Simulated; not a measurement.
Single-point calculation, with input and output: Pt$_{18}$Se$_{35}$O (charge +1) (part 2 of 2)

Pt$_{18}$Se$_{35}$O (defect cell, 54 atoms in the cell, total charge +1); DFT PBE, scalar-relativistic, plane waves, PAW, spin-polarised; cutoff 420 eV, 3×3×1 k-mesh, Gaussian smearing of 0.05 eV, collinear spins. The structure derives from an entry of the Crystallography Open Database.

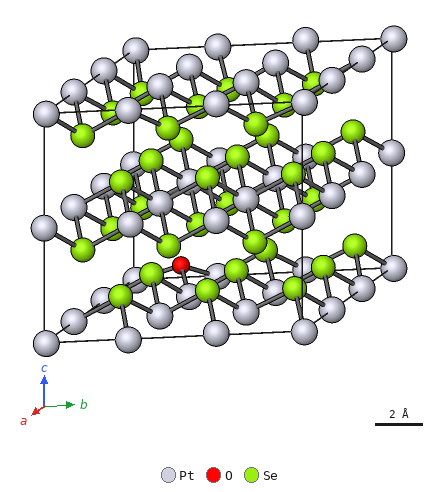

**Figure 1.** The structure (ball-and-stick view of the cell of the calculation, seen slightly off an axis). An atom can appear more than once, as a periodic image.

**Output, continued**
```
  k-point 1 ↑: bands = ["-86.4353", "-86.4352", "-86.4352", "-86.4095", "-86.4094", "-86.4094", "-86.4089", "-86.4088", "-86.4082", "-86.4066", ... 324 levels left out ..., "7.7637", "7.7666", "7.7920", "7.8037", "7.8158", "8.1009", "8.1023", "8.1501", "8.1621", "8.2042", "8.2097", "8.2171", "8.3920", "8.4382", "8.4593", "8.4860", "8.4894", "8.5205", "8.5809", "8.6034", "8.6108", "8.6178", "8.6488", "8.6536", "8.6784", "8.7033", "8.7284", "8.7598", "8.7621",
      "8.8380", "8.8605", "8.9015", "8.9166", "8.9549", "8.9922", "9.0368", "9.0977", "9.2887", "9.3353", "9.5089", "9.5253", "9.5502", "9.5838", "9.6146", "9.6147", "9.6374", "9.6403", "9.6427", "9.6476", "9.6729", "9.6836", "9.7116", "9.7571", "9.7884", "9.8096", "9.8304", "9.8363", "9.8729", "9.9065", "9.9288", "9.9356", "9.9641", "9.9887", "10.0104", "10.1138", "10.1148", "10.1963", "10.2527", "10.2962",
      "10.2983", "10.3471", "10.4372", "10.4698", "10.4736", "10.5106", "10.5109", "10.5422", "10.5892", "10.5936", "10.7810", "10.8073", "10.8323", "10.8446", "10.8943", "10.9194", "11.0477", "11.1530", "11.2209", "11.2424", "11.3071", "11.3390", "11.3709", "11.3845", "11.4093", "11.4529", "11.4648", "11.5588", "11.5750", "11.6955", "11.7012", "11.7522", "11.7581", "11.7858", "11.7973", "11.8925", "11.9219", "12.0832", "12.1757", "12.2355",
      "12.4266", "12.8716", "13.1594", "13.1930", "13.2543", "13.3341", "13.5005", "13.5686", "13.6142", "13.6354", "13.7043", "13.7316", "13.8346", "13.8686", "13.9680", "13.9861", "14.0370", "14.1803", "14.2255", "14.2926", "14.3449", "14.3914", "14.4285", "14.4388", "14.4640", "14.5367", "14.5370", "14.6158", "14.6448", "14.6584", "14.6665", "14.7012", "14.7352", "14.7480", "14.8787", "14.9611", "15.0165", "15.2790", "17.1676", "17.1836",
      "17.3987", "17.4799", "17.5633", "17.6107", "17.7149", "17.7545", "17.8047", "17.8578", "17.9293", "17.9660", "17.9773", "18.0007", "18.0514", "18.0698", "18.1113", "18.3358", "18.6086", "18.6342", "18.6678", "18.7482", "18.9075", "18.9887", "19.0806", "19.1400", "19.1486", "19.2728", "19.4831", "19.4942", "19.6553", "19.6775", "19.7880", "19.8164", "20.0079", "20.0239", "20.0831", "20.0868", "20.2091", "20.2612", "20.3630", "20.4555",
      "20.4768", "20.5365", "20.5542", "20.5857", "20.6091", "20.8204", "20.8657", "20.9075", "20.9457", "20.9995", "21.0396"]
  k-point 2 ↑: bands = ["-86.4353", "-86.4352", "-86.4352", "-86.4095", "-86.4094", "-86.4094", "-86.4089", "-86.4088", "-86.4082", "-86.4066", ... 324 levels left out ..., "7.7637", "7.7667", "7.7919", "7.8037", "7.8158", "8.1007", "8.1024", "8.1497", "8.1615", "8.2041", "8.2105", "8.2176", "8.3918", "8.4382", "8.4595", "8.4861", "8.4897", "8.5206", "8.5810", "8.6036", "8.6108", "8.6179", "8.6486", "8.6534", "8.6780", "8.7032", "8.7283", "8.7595", "8.7624",
      "8.8379", "8.8605", "8.9016", "8.9165", "8.9550", "8.9921", "9.0368", "9.0976", "9.2887", "9.3353", "9.5088", "9.5253", "9.5502", "9.5839", "9.6146", "9.6147", "9.6374", "9.6403", "9.6426", "9.6476", "9.6730", "9.6837", "9.7115", "9.7571", "9.7884", "9.8096", "9.8305", "9.8363", "9.8729", "9.9067", "9.9288", "9.9357", "9.9642", "9.9887", "10.0104", "10.1139", "10.1148", "10.1963", "10.2529", "10.2960",
      "10.2983", "10.3471", "10.4373", "10.4698", "10.4733", "10.5110", "10.5111", "10.5420", "10.5894", "10.5934", "10.7809", "10.8074", "10.8320", "10.8446", "10.8943", "10.9193", "11.0479", "11.1528", "11.2208", "11.2426", "11.3070", "11.3391", "11.3706", "11.3846", "11.4096", "11.4526", "11.4647", "11.5588", "11.5749", "11.6956", "11.7012", "11.7521", "11.7580", "11.7856", "11.7971", "11.8924", "11.9219", "12.0833", "12.1758", "12.2358",
      "12.4266", "12.8716", "13.1596", "13.1930", "13.2545", "13.3341", "13.5005", "13.5684", "13.6140", "13.6355", "13.7043", "13.7314", "13.8343", "13.8686", "13.9680", "13.9860", "14.0370", "14.1802", "14.2257", "14.2924", "14.3450", "14.3918", "14.4284", "14.4392", "14.4640", "14.5365", "14.5367", "14.6156", "14.6449", "14.6587", "14.6661", "14.7012", "14.7355", "14.7480", "14.8790", "14.9611", "15.0165", "15.2791", "17.1674", "17.1836",
      "17.3987", "17.4798", "17.5635", "17.6104", "17.7151", "17.7547", "17.8048", "17.8579", "17.9293", "17.9655", "17.9771", "18.0010", "18.0515", "18.0698", "18.1113", "18.3359", "18.6085", "18.6342", "18.6675", "18.7483", "18.9075", "18.9884", "19.0804", "19.1400", "19.1485", "19.2730", "19.4832", "19.4943", "19.6554", "19.6775", "19.7879", "19.8162", "20.0077", "20.0237", "20.0830", "20.0868", "20.2090", "20.2613", "20.3637", "20.4556",
      "20.4768", "20.5363", "20.5541", "20.5857", "20.6092", "20.8203", "20.8657", "20.9073", "20.9460", "20.9995", "21.0396"]
  k-point 4 ↓: bands = ["-86.4353", "-86.4352", "-86.4352", "-86.4095", "-86.4094", "-86.4094", "-86.4089", "-86.4088", "-86.4082", "-86.4066", ... 324 levels left out ..., "7.7636", "7.7666", "7.7920", "7.8037", "7.8158", "8.1008", "8.1023", "8.1500", "8.1620", "8.2042", "8.2098", "8.2172", "8.3919", "8.4382", "8.4594", "8.4860", "8.4894", "8.5205", "8.5809", "8.6034", "8.6108", "8.6178", "8.6488", "8.6536", "8.6783", "8.7033", "8.7284", "8.7598", "8.7621",
      "8.8380", "8.8605", "8.9015", "8.9166", "8.9549", "8.9922", "9.0368", "9.0977", "9.2887", "9.3353", "9.5089", "9.5253", "9.5502", "9.5838", "9.6146", "9.6147", "9.6374", "9.6403", "9.6426", "9.6475", "9.6729", "9.6836", "9.7116", "9.7571", "9.7884", "9.8096", "9.8305", "9.8363", "9.8729", "9.9065", "9.9288", "9.9356", "9.9641", "9.9887", "10.0104", "10.1138", "10.1148", "10.1963", "10.2527", "10.2961",
      "10.2984", "10.3471", "10.4372", "10.4697", "10.4736", "10.5107", "10.5109", "10.5422", "10.5892", "10.5935", "10.7810", "10.8073", "10.8323", "10.8446", "10.8943", "10.9193", "11.0477", "11.1530", "11.2209", "11.2424", "11.3070", "11.3391", "11.3709", "11.3844", "11.4093", "11.4528", "11.4648", "11.5588", "11.5749", "11.6955", "11.7012", "11.7522", "11.7581", "11.7857", "11.7973", "11.8925", "11.9220", "12.0832", "12.1757", "12.2356",
      "12.4266", "12.8717", "13.1595", "13.1930", "13.2543", "13.3341", "13.5006", "13.5686", "13.6142", "13.6354", "13.7042", "13.7316", "13.8347", "13.8686", "13.9680", "13.9860", "14.0371", "14.1803", "14.2255", "14.2926", "14.3449", "14.3914", "14.4285", "14.4388", "14.4640", "14.5367", "14.5370", "14.6159", "14.6448", "14.6584", "14.6665", "14.7011", "14.7353", "14.7480", "14.8787", "14.9611", "15.0165", "15.2790", "17.1676", "17.1836",
      "17.3988", "17.4799", "17.5631", "17.6108", "17.7149", "17.7546", "17.8047", "17.8578", "17.9293", "17.9659", "17.9772", "18.0008", "18.0514", "18.0698", "18.1113", "18.3359", "18.6086", "18.6341", "18.6679", "18.7482", "18.9075", "18.9885", "19.0806", "19.1400", "19.1486", "19.2729", "19.4831", "19.4942", "19.6553", "19.6775", "19.7880", "19.8165", "20.0079", "20.0239", "20.0831", "20.0868", "20.2091", "20.2612", "20.3631", "20.4554",
      "20.4768", "20.5365", "20.5542", "20.5858", "20.6091", "20.8204", "20.8657", "20.9074", "20.9457", "20.9995", "21.0395"]
--- Löwdin populations: 54 sites ---
  site symbol       q [e]    m [muB]
     0     Pt     17.3649    -0.0000
     1     Pt     17.4781     0.0000
     2     Pt     17.3649    -0.0000
     3     Pt     17.4780     0.0000
     4     Pt     17.4867     0.0000
     5     Pt     17.4752     0.0000
     6     Pt     17.4740     0.0000
     7     Pt     17.4702     0.0000
     8     Pt     17.3652    -0.0000
     9     Pt     17.4780     0.0000
    10     Pt     17.4740     0.0000
    11     Pt     17.4702     0.0000
    12     Pt     17.4740     0.0000
    13     Pt     17.4702     0.0000
    14     Pt     17.4867     0.0000
    15     Pt     17.4752     0.0000
    16     Pt     17.4867     0.0000
    17     Pt     17.4752     0.0000
    18      O      6.7436    -0.0000
    19     Se     16.1347    -0.0000
    20     Se     16.1306    -0.0000
    21     Se     16.1366    -0.0000
    22     Se     16.1307    -0.0000
    23     Se     16.1365    -0.0000
    24     Se     16.1306    -0.0000
    25     Se     16.1366    -0.0000
    26     Se     16.1306    -0.0000
    27     Se     16.1366    -0.0000
    28     Se     16.1348    -0.0000
    29     Se     16.1361    -0.0000
    30     Se     16.1306    -0.0000
    31     Se     16.1364    -0.0000
    32     Se     16.1281    -0.0000
    33     Se     16.1693    -0.0000
    34     Se     16.1306    -0.0000
    35     Se     16.1365    -0.0000
    36     Se     16.1153    -0.0000
    37     Se     16.1174    -0.0000
    38     Se     16.1152    -0.0000
    39     Se     16.1173    -0.0000
    40     Se     16.1268    -0.0000
    41     Se     16.1389    -0.0000
    42     Se     16.1268    -0.0000
    43     Se     16.1389    -0.0000
    44     Se     16.1334    -0.0000
    45     Se     16.0770     0.0000
    46     Se     16.1268    -0.0000
    47     Se     16.1389    -0.0000
    48     Se     16.1153    -0.0000
    49     Se     16.1174    -0.0000
    50     Se     16.1334    -0.0000
    51     Se     16.0771     0.0000
    52     Se     16.1334    -0.0000
    53     Se     16.0771     0.0000
  spilling = 0.004023 (of n_electrons = 889.000000)
--- Bader charges: 54 sites ---
  site symbol  charge [e]  shift [e]    m [muB]
     0     Pt      0.2878     0.0057     0.0000
     1     Pt      0.0931     0.0054     0.0000
     2     Pt      0.2878     0.0057     0.0000
     3     Pt      0.0931     0.0054     0.0000
     4     Pt      0.0888     0.0049     0.0000
     5     Pt      0.0982     0.0053     0.0000
     6     Pt      0.0968     0.0054     0.0000
     7     Pt      0.1039     0.0054     0.0000
     8     Pt      0.2874     0.0057     0.0000
     9     Pt      0.0931     0.0054     0.0000
    10     Pt      0.0968     0.0054     0.0000
    11     Pt      0.1040     0.0053     0.0000
    12     Pt      0.0968     0.0054     0.0000
    13     Pt      0.1040     0.0053     0.0000
    14     Pt      0.0888     0.0049     0.0000
    15     Pt      0.0982     0.0053     0.0000
    16     Pt      0.0888     0.0049     0.0000
    17     Pt      0.0982     0.0053     0.0000
    18      O     -0.8038     0.0025     0.0000
    19     Se     -0.0229     0.0027     0.0000
    20     Se     -0.0214     0.0025     0.0000
    21     Se     -0.0213     0.0027     0.0000
    22     Se     -0.0214     0.0025     0.0000
    23     Se     -0.0212     0.0027     0.0000
    24     Se     -0.0213     0.0025     0.0000
    25     Se     -0.0214     0.0027     0.0000
    26     Se     -0.0214     0.0025     0.0000
    27     Se     -0.0213     0.0027     0.0000
    28     Se     -0.0217     0.0025     0.0000
    29     Se     -0.0219     0.0028     0.0000
    30     Se     -0.0214     0.0025     0.0000
    31     Se     -0.0212     0.0027     0.0000
    32     Se     -0.0183     0.0025     0.0000
    33     Se     -0.0532     0.0026     0.0000
    34     Se     -0.0214     0.0025     0.0000
    35     Se     -0.0212     0.0027     0.0000
    36     Se      0.0024     0.0027     0.0000
    37     Se     -0.0080     0.0030     0.0000
    38     Se      0.0025     0.0027     0.0000
    39     Se     -0.0080     0.0030     0.0000
    40     Se     -0.0148     0.0027     0.0000
    41     Se     -0.0235     0.0027     0.0000
    42     Se     -0.0148     0.0027     0.0000
    43     Se     -0.0235     0.0027     0.0000
    44     Se     -0.0211     0.0026     0.0000
    45     Se      0.0291     0.0030     0.0000
    46     Se     -0.0148     0.0027     0.0000
    47     Se     -0.0235     0.0027     0.0000
    48     Se      0.0024     0.0027     0.0000
    49     Se     -0.0081     0.0030     0.0000
    50     Se     -0.0210     0.0026     0.0000
    51     Se      0.0289     0.0030     0.0000
    52     Se     -0.0210     0.0026     0.0000
    53     Se      0.0290     0.0030     0.0000
  estimated error of the sums over rays = 5.4e-4 e
```

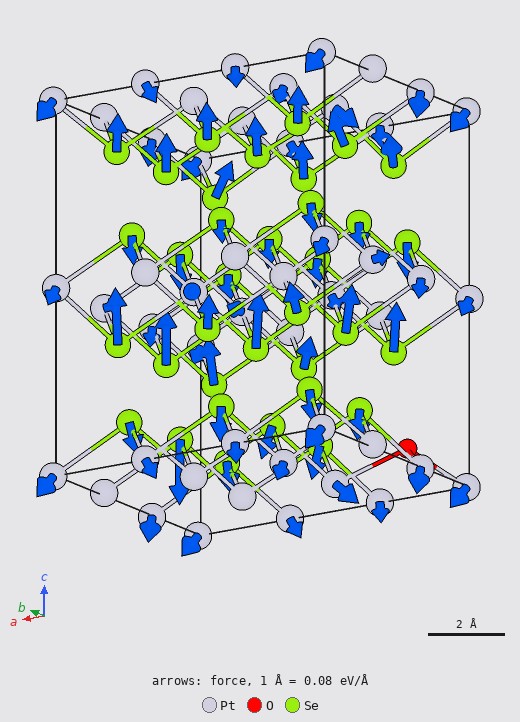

**Figure 2.** Forces on the atoms as blue arrows (ball-and-stick view of the cell of the calculation, seen at an oblique angle); the smallest are left out. The largest act on Se33 (0.14 eV/Å); Se45, Se51, Se53 (0.12 eV/Å); Se37, Se39, Se49 (0.11 eV/Å); Se46, Se50 (0.09 eV/Å), among others. Atoms are counted from 1 in the order of the input and aren't labelled in the picture. 

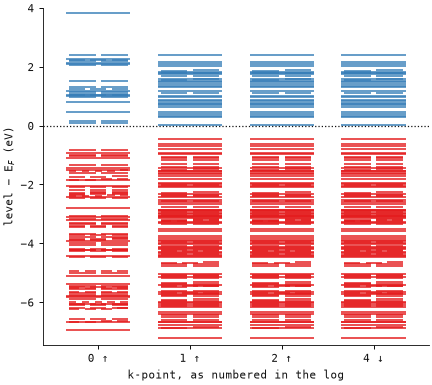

**Figure 3.** Kohn–Sham levels near the Fermi level (dotted) at the few k-points that the log prints; levels within 0.02 eV of each other stand side by side. The system is metallic on the full mesh.

This output came from the following input.

**Input file**
```yaml
crystal:
  lattice:
    - [11.172, 0.0, 0.0]
    - [-5.586, 9.675236, 0.0]
    - [0.0, 0.0, 10.124]
  atoms:
    - { symbol: Pt, position: [0.0049598574, 0.010057959, -0.002262869], spin: 0.2 }
    - { symbol: Pt, position: [-0.0001411667, -0.0003245763, 0.5000339782] }
    - { symbol: Pt, position: [0.0049342817, 0.3280758319, -0.0022659028], spin: 0.2 }
    - { symbol: Pt, position: [-0.0001605015, 0.3333808872, 0.5000276817] }
    - { symbol: Pt, position: [0.0004223713, 0.6668099933, 0.0076776816] }
    - { symbol: Pt, position: [3.24693e-05, 0.6666294185, 0.499015843] }
    - { symbol: Pt, position: [0.332783807, 0.0003750462, 0.0010499209] }
    - { symbol: Pt, position: [0.3329329797, 0.0002996548, 0.4985503946] }
    - { symbol: Pt, position: [0.3229944962, 0.3281058118, -0.0022800688], spin: 0.2 }
    - { symbol: Pt, position: [0.3335468974, 0.3333889083, 0.5000295834] }
    - { symbol: Pt, position: [0.3327616989, 0.6656128718, 0.0010332653] }
    - { symbol: Pt, position: [0.3329505705, 0.6658553039, 0.4985465596] }
    - { symbol: Pt, position: [0.6674839296, 0.0003324863, 0.0010490783] }
    - { symbol: Pt, position: [0.6673678314, 0.0002969701, 0.4985566194] }
    - { symbol: Pt, position: [0.6662162788, 0.3326348541, 0.0076981578] }
    - { symbol: Pt, position: [0.6666166385, 0.3332032762, 0.4990070111] }
    - { symbol: Pt, position: [0.6662238773, 0.6667917807, 0.0076829856] }
    - { symbol: Pt, position: [0.6666106745, 0.6666175241, 0.4990118725] }
    - { symbol: O, position: [0.1108907293, 0.2220434267, 0.0808775341], spin: 0.2 }
    - { symbol: Se, position: [0.1110889235, 0.2221626343, 0.6290558453] }
    - { symbol: Se, position: [0.1120552443, 0.5495788599, 0.1311205376] }
    - { symbol: Se, position: [0.1111838488, 0.5559344628, 0.6287090505] }
    - { symbol: Se, position: [0.1120698725, 0.895668555, 0.1311383864] }
    - { symbol: Se, position: [0.1111893823, 0.8884620902, 0.6287060285] }
    - { symbol: Se, position: [0.4373655427, 0.2210397762, 0.131174754] }
    - { symbol: Se, position: [0.4447999729, 0.2220646189, 0.628714149] }
    - { symbol: Se, position: [0.4373730625, 0.5495509011, 0.1311662498] }
    - { symbol: Se, position: [0.4447992464, 0.5559551346, 0.6287159896] }
    - { symbol: Se, position: [0.4443128541, 0.8887545151, 0.1307581647] }
    - { symbol: Se, position: [0.4444314393, 0.8888252783, 0.6268627956] }
    - { symbol: Se, position: [0.7834310345, 0.2210162826, 0.1311507955] }
    - { symbol: Se, position: [0.7772879805, 0.2220675016, 0.6287164648] }
    - { symbol: Se, position: [0.7776239987, 0.5554178894, 0.1379703763] }
    - { symbol: Se, position: [0.777796511, 0.5555013947, 0.6299097088] }
    - { symbol: Se, position: [0.7834663743, 0.8956166017, 0.1311479898] }
    - { symbol: Se, position: [0.7772945933, 0.8884402203, 0.6287083693] }
    - { symbol: Se, position: [0.221453629, 0.1118412847, 0.3690048661] }
    - { symbol: Se, position: [0.2227570943, 0.1102828798, 0.8661405036] }
    - { symbol: Se, position: [0.2214393938, 0.4428376476, 0.3690098734] }
    - { symbol: Se, position: [0.2227308106, 0.4456625708, 0.8661491389] }
    - { symbol: Se, position: [0.2216238984, 0.777416359, 0.3694348304] }
    - { symbol: Se, position: [0.2206484818, 0.7769407809, 0.8737542302] }
    - { symbol: Se, position: [0.55581207, 0.1116253208, 0.3693979462] }
    - { symbol: Se, position: [0.5561677899, 0.1124416401, 0.8737328638] }
    - { symbol: Se, position: [0.5551157071, 0.4441646443, 0.3694974296] }
    - { symbol: Se, position: [0.5502911101, 0.4417378362, 0.883062896] }
    - { symbol: Se, position: [0.555828257, 0.777411563, 0.3693911539] }
    - { symbol: Se, position: [0.5561558719, 0.776917004, 0.8737365295] }
    - { symbol: Se, position: [0.8903910105, 0.1117957888, 0.3690384266] }
    - { symbol: Se, position: [0.8874194975, 0.1102949755, 0.8660806156] }
    - { symbol: Se, position: [0.8890700952, 0.4441787096, 0.3694930076] }
    - { symbol: Se, position: [0.8912873279, 0.4417586888, 0.8830935113] }
    - { symbol: Se, position: [0.889068888, 0.7781141529, 0.3694855717] }
    - { symbol: Se, position: [0.8912987704, 0.7827307024, 0.8830872691] }
magnetization:
  spin_polarized: true
total_charge: 1
basis:
  ecutwfc: 420
  fft_grid_basis: typed
kpoints:
  mp_grid: { grid: [3, 3, 1] }
hamiltonian:
  xc: pbe
  pseudopotentials: { kind: paw }
scf:
  occupations: { method: gaussian, width: 0.05 }
output:
  forces: true
  stress: false
  eigenvalues: true
  bader: true
  write_density: true
  volumetric_format: npy
  populations: true
```

Launch command:
```bash
dft run input.yaml --threads 8 --pin off --max-ram 16384MiB --backend cpu --events-out ev --progress --plain --runs-dir out
```

**Results in brief**

| quantity | value |
| --- | --- |
| outcome | converged |
| electrons treated | 889 |
| free energy | −417429.6218 eV |
| Fermi energy | 12.864 eV |
| gap on the k-point mesh | none (metallic) |
| net moment of the cell | 0.00 μB |
| integrated absolute moment | 0.00 μB |
| largest force (length of the vector) | 0.142 eV/Å |
| hardware | 8 threads of Arm Neoverse N1, 98 GiB of memory available, shared host |
| wall time | 15 min (CPU time 1.9 h) |
| peak memory | 9.1 GiB |

**Notes**

Notes on the run: starting moments were lost or changed. The cell is charged and computed with a neutralising background, so its energy and pressure depend on the cell and aren't those of a real crystal. Spin–orbit coupling is left out, which matters for Pt. The k-point mesh may be coarse for a cell of this size, so the results may not be converged.
